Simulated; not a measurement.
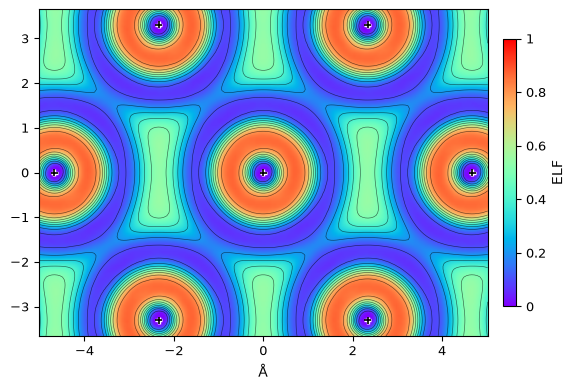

The electron localisation function on a plane through atoms (crosses mark nuclei in the plane).

All numbers below come from DFT PBEsol, scalar-relativistic, plane waves, PAW.

Candidates:
A. TiSb2, a = 6.64 Å, b = 6.64 Å, c = 5.71 Å, α = 90.00°, β = 90.00°, γ = 90.00°. Space group I4/mcm; computed without spin polarisation.
B. Cs, a = 6.00 Å, b = 6.00 Å, c = 6.00 Å, α = 90.00°, β = 90.00°, γ = 90.00°. Space group Im-3m; computed without spin polarisation.
C. Sr, a = 4.67 Å, b = 4.67 Å, c = 4.67 Å, α = 90.00°, β = 90.00°, γ = 90.00°. Space group Im-3m.

> Which candidate gave the map?

Candidate C: Sr on the (11̄0) plane of the conventional cell, which holds Sr. Sr–Sr (4.05 Å): the ELF is about 0.20 at the midpoint; no shared electron pair shows on this line.

Time and hardware: 3 timed runs behind this took 5.3 to 66 s of wall time each, on one thread of Intel Xeon Platinum 8259CL (Skylake/Cascade Lake). The hosts were shared with other jobs. The program was a development build.
